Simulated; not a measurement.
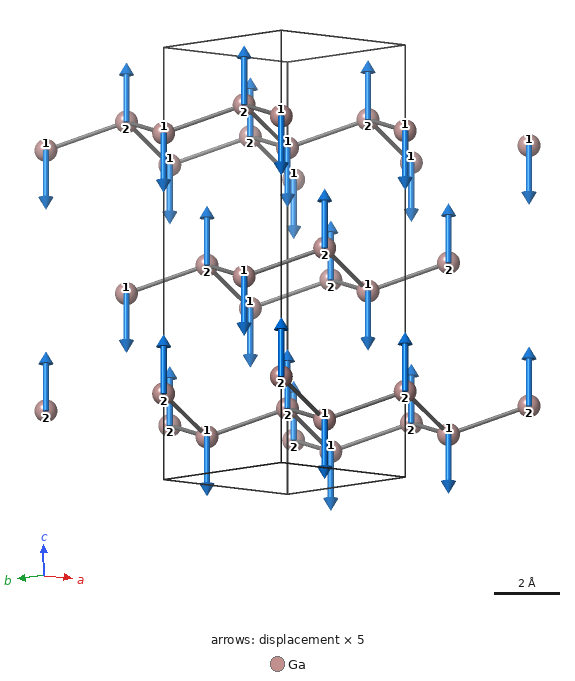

A relaxation of crystalline Ga (set up in R-3m) (coarse preliminary run). The starting structure is drawn; blue arrows show the displacements (the part carried along by the change of the cell is left out), magnified 5 times.

A ball-and-stick model of the conventional cell (3 times the calculation's cell), repeated 2 × 2 × 1 with one cell outlined, seen from a free direction. Lengths and directions refer to the drawn axes.

Case: 3 of 3 Li taken out, relaxed.

Level of theory: DFT r2SCAN, scalar-relativistic, plane waves, PAW. (plane-wave cutoff 500 eV; k-point mesh 6 × 6 × 6; occupations gaussian; smearing width 0.1 eV; no spin polarisation; cell and atoms relaxed; force threshold 0.0325 eV/Å; at most 70 steps)

Question: Describe the change and its energy.

Answer: After 16 accepted moves (17 points after the start) the energy has fallen by 673 meV per atom. Largest force component: 0.36 eV/Å at the start, under 0.0001 eV/Å at the end. The pressure goes from −3.77 to −0.08 GPa. At 1 point the geometry stayed and the basis and grid were re-selected for the new cell (energy shift of 1.1 meV per atom at most each time). The largest moves relative to the cell, 0.38 Å, are those of Ga1 and Ga2. Ga2 goes along +c. The volume changes by −49.7 %, with a = b 4.328 → 4.193 Å (−3.1 %), c 13.763 → 7.372 Å (−46.4 %). Some distances before and after: Ga1–Ga2 4.471 → 2.715 Å, Ga1–Ga2 (another image) 2.649 → 2.715 Å. New near contacts form: Ga1–Ga2 (4.47 → 2.71 Å). Bond angles that change, for instance: Ga2–Ga1–Ga2 109.6° → 101.1°. The space group stays R-3m (No. 166).

Timing: the r2SCAN cell relaxation behind this (2 atoms in its input) took 87 s on 2 threads of Arm Neoverse V1, with a peak memory of 0.65 GiB. The command was `dft run input.yaml --threads 2 --pin off --max-ram 5120MiB --backend cpu --events-out ev --progress --plain --runs-dir out`. The host was shared with other jobs. The program was a development build.
